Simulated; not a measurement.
# C: a failed or faulty run and its cure

System: C (Cmme, 4 atoms in the cell).
Method of the first run: DFT LDA, scalar-relativistic, plane waves, PAW, no spin polarisation.

The structure derives from a Materials Project entry. The run did not end well. Text and figures count atoms from 1; the logs count them from 0 in places.

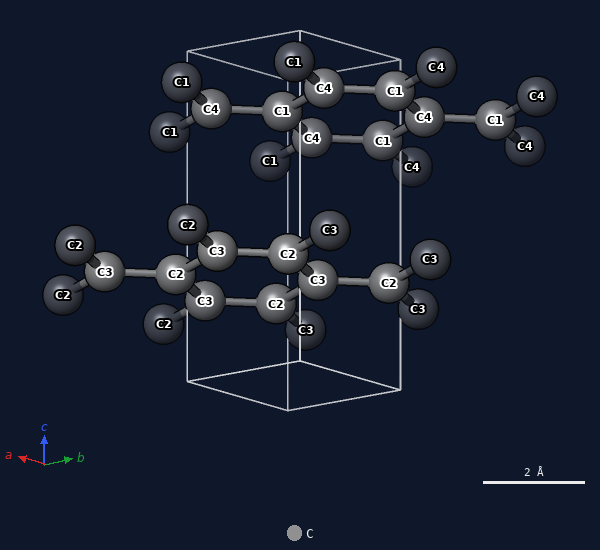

Figure 1. The structure (ball-and-stick view of the cell of the calculation, repeated 2 × 2 × 1, seen at an oblique angle; neighbours outside the cell are drawn fainter; atoms are numbered from 1 in the order of the input). An atom can appear more than once, as a periodic image. Near neighbours in the periodic cell (some may lie outside the picture): C has 3 C at 1.42 Å.

The input, the first run:
```yaml
crystal:
  lattice:
    - [1.22804797, -2.12706182, 0.0]
    - [1.22804797, 2.12706182, 0.0]
    - [0.0, 0.0, 7.17326776]
  atoms:
    - { symbol: C, position: [0.08337946, 0.91662054, 0.7531376] }
    - { symbol: C, position: [0.58337946, 0.41662054, 0.2468624] }
    - { symbol: C, position: [0.91662054, 0.08337946, 0.2468624] }
    - { symbol: C, position: [0.41662054, 0.58337946, 0.7531376] }
basis:
  ecutwfc: 420
kpoints:
  mp_grid: { grid: [18, 18, 6] }
hamiltonian:
  xc: lda
scf:
  occupations: { method: gaussian, width: 0.1 }
  max_iter: 3
output:
  forces: true
  stress: true
  eigenvalues: true
```

Launched with:
```bash
dft run input.yaml --threads 1 --pin off --max-ram 2560MiB --backend cpu --events-out ev --progress --plain --runs-dir out
```

Hardware: 1 thread of AMD EPYC (Zen 3), 189 GiB of memory available, shared host.

Output (the first run):
```
Engine: dft, x86_64-unknown-linux-gnu
Pseudopotentials: kind: paw
Pseudopotential: C, paw, valence charge 4, recommended cutoff 420 eV (normal), C.paw
Functional definition: SPW92
  exchange = slater_x
  correlation = pw_c
Crystal: 4 atoms, lattice volume = 37.475 Å³
Basis set: ecut = 420 eV, 713 PW (Γ)
Bands: 12, of which v1, the nominal top of the filled ones, is band 8 counted from 1 (7 counted from 0)
Symmetry: 8 space group operations
Space group: Cmme (ITA 67), of the structure as read, at distance tolerance 3.3e-5 Å
k-points: 364 of 1944
Non-local potential: C, projectors of the file, l = 0: 2, l = 1: 2, l = 2: 1
PAW form: soft (Blöchl's): semilocal exchange-correlation on the pseudo side does not see the compensation charge
PAW frozen core: C, regenerated for the run's functional, and the local potential with it (the file was generated under x = pbe(κ = 0.804, μ = 0.2195149727645171), c = pbe(β = 0.06672455060314922))
PAW one-centre angular grid: C, 110 points (default); XC on 64 Gauss nodes
Initial density: superposition of atomic densities (neutral atoms: chi_scale 0, normalization atom), corrected by the library's trained network
Initial wavefunctions: pseudopotential atomic-orbital guess
Functional: x = slater, c = lda
SCF iter   1: F=—  HF=-971.912777 eV  |F-HF|=—  |Δ(HF+E_count)|=         —  Δρ=6.14e-3  dr2=4.72e-3  ethr=1.77e-3  ⟨swp⟩=4.0  Hψ=47620  notcnv=0
preconditioner: auto → none  [metal: Δε(μ)=0.024 eV  Ē_g=15.501 eV  σ=0.100 eV  W_gap=0.14  n_scr=4 (ndim 8)  ℏωp=24.3 eV  f_vac=0.055  D(μ)=0.08/eV (n_scr^D=0)  sad-step TF]
SCF iter   2: F=—  HF=-971.911881 eV  |F-HF|=—  |Δ(HF+E_count)|=   8.96e-4  Δρ=3.39e-3  dr2=1.57e-3  ethr=2.95e-5  ⟨swp⟩=3.0  Hψ=24122  notcnv=0
SCF iter   3: F=—  HF=-971.911471 eV  |F-HF|=—  |Δ(HF+E_count)|=   4.10e-4  Δρ=1.43e-4  dr2=1.00e-5  ethr=9.79e-6  ⟨swp⟩=3.0  Hψ=24821  notcnv=0
Error: did not converge after 3 iterations: dr2 = 1.00e-5 (threshold 1.00e-7), under the density mixer `msr1`, which `scf.mixing.algorithm: auto` chose by the deck's other keys (type `scf.mixing.algorithm: msr1` to keep it); raise `scf.max_iter`, which need not help a stalled SCF, or adjust the mixing (`scf.mixing`) or, under a smearing, its width (`scf.occupations.width`, in either direction: another width is another result); this SCF holds its density and magnetisation to the symmetry operations that it keeps, and cannot end on a state that breaks one of them: if the state sought breaks one, re-run with `crystal.symmetry.detect: false`, without `crystal.symmetry.time_reversal: true`, on a non-collinear deck whose state breaks time reversal, with `crystal.symmetry.time_reversal: false` beside it (there exact exchange or a DFT+U term alone can polarise the run; a magnetic state wants starting moments), where the deck allows it (that run may end on another state, and need not converge either) — the other mixer that `auto` picks from is left to try (`scf.mixing.algorithm: broyden`); it can need more iterations, either can converge an SCF that the other leaves open, and the two can end on different states; the input reference at `scf.mixing.algorithm` says more, and from which start to try it
```

**What should be changed in this input?**

The run did not converge: “did not converge after 3 iterations: dr2 = 1.00e-5 (threshold 1.00e-7), under the density mixer `msr1`, which `scf.mixing.algorithm: auto` chose by the deck's other keys (type `scf.mixing.algorithm: msr1` to keep it) …” Its last values aren't those of a finished run.

A run of the same system that converges differs from this input as follows (lines with − go, lines with + come):
```diff
-  max_iter: 3
+  algorithm: direct_min
```

Output, shortened to warnings, some set-up lines, iterations and results (the second run):
```
Basis set: ecut = 420 eV, 713 PW (Γ)
Symmetry: 8 space group operations
k-points: 364 of 1944
Initial density: superposition of atomic densities (neutral atoms: chi_scale 0, normalization atom), corrected by the library's trained network
[...]
SCF iter   1: F=—  HF=-971.912653 eV  |F-HF|=—  |Δ(HF+E_count)|=         —  Δρ=6.13e-3  dr2=4.70e-3  ethr=1.77e-3  ⟨swp⟩=9.2  Hψ=22667  notcnv=0
SCF iter   2: F=—  HF=-971.911546 eV  |F-HF|=—  |Δ(HF+E_count)|=   1.11e-3  Δρ=6.56e-4  dr2=1.52e-4  ethr=8.93e-7  ⟨swp⟩=3.0  Hψ=16933  notcnv=0  defer=7
SCF iter   3: F=—  HF=-971.911474 eV  |F-HF|=—  |Δ(HF+E_count)|=   7.21e-5  Δρ=7.28e-5  dr2=1.64e-6  ethr=8.93e-7  ⟨swp⟩=2.2  Hψ=7428  notcnv=0  defer=3
SCF iter   4: F=-971.911473 eV  HF=-971.911473 eV  |F-HF|=5.24e-9  |Δ(HF+E_count)|=   4.10e-7  Δρ=8.15e-6  dr2=1.00e-8  ethr=1.02e-8  ⟨swp⟩=3.0  Hψ=9788  notcnv=0  defer=4
SCF 1 converged in 4 iterations: F = -971.911473 eV  dr2 = 1.00e-8
  Residual-converged pass: ⟨swp⟩=3.7  Hψ=10956  notcnv=0  max |occ|·‖R‖ = 6.7e-6 eV (tolerance 6.7e-6 eV)  dr2=1.01e-8  dr2_onsite=1.50e-10  max |Δocc| = 2.6e-9
SCF converged after 4 iterations
Stability not checked: this state was not tested for a lower state beside it, because a direct minimisation reached the state, and no test of it is asked (direct_minimisation; see scf.lower_state_search)
Free energy (F): -971.911473 eV
Harris-Foulkes:  -971.911473 eV  (|F-HF|=5.24e-9)
Internal energy: -971.911079 eV  (E = F + TS)
E sigma→0 (E₀):  -971.911276 eV
Entropy (-TS):   -0.000394 eV (-0.098 meV/atom)
Fermi energy:    6.051240 eV
--- Per-component energies (eV) ---
  E_band       = -48.567380
  E_kinetic    = 364.313740
  E_local      = -691.602863  (includes V_loc(G=0)·N_el)
  E_nonlocal   = 113.845514
  E_hartree    = 216.017965
  E_xc         = -190.114431
  E_vxc        = -236.360657  (∫ρ·V_xc dr)
  E_paw        = -367.668985  (= ΣΔE_a)
  E_vpaw       = -30.797632  (= ΣTr[D̂ρ^β])
  E_aug_tail   = 0.000035  (compensation charges beyond the density's cutoff)
  E_ewald      = -416.953384
  E_core_change = 0.251330  (= ΣΔE_core)
  E_smearing   = -0.000394  (= −TS)
  E_closure    = 0.000000  (closes the sum)
  Σ components = -971.911473   (vs F -971.911473, Δ=0.00e0)
--- Forces (eV/Å), atoms counted from 1 ---
  atom   1  C      0.00000000     0.02592070    -0.00290804
  atom   2  C      0.00000000     0.02592070     0.00290804
  atom   3  C     -0.00000000    -0.02592070     0.00290804
  atom   4  C     -0.00000000    -0.02592070    -0.00290804
  max |Σ_I F_I| component: 3.33e-16 eV/Å
--- Stress (GPa, compression-positive) ---
       -5.255995      -0.000000       0.000000
       -0.000000      -5.415760      -0.000000
        0.000000      -0.000000      -1.103708
  P = ⅓ Tr σ = -3.9252 GPa (-39.252 kbar)
```

The two runs side by side:

```csv
quantity,the first run,the second run
outcome,not converged,converged
free energy per atom (eV),–,−242.9779
gap on the mesh (eV),–,0.02
pressure (GPa),–,−3.93
volume per atom (Å³),–,9.37
largest force (eV/Å),–,0.026
irreducible k-points,–,364
plane waves at Γ,–,713
wall time (shared host),15 s,38 s
```
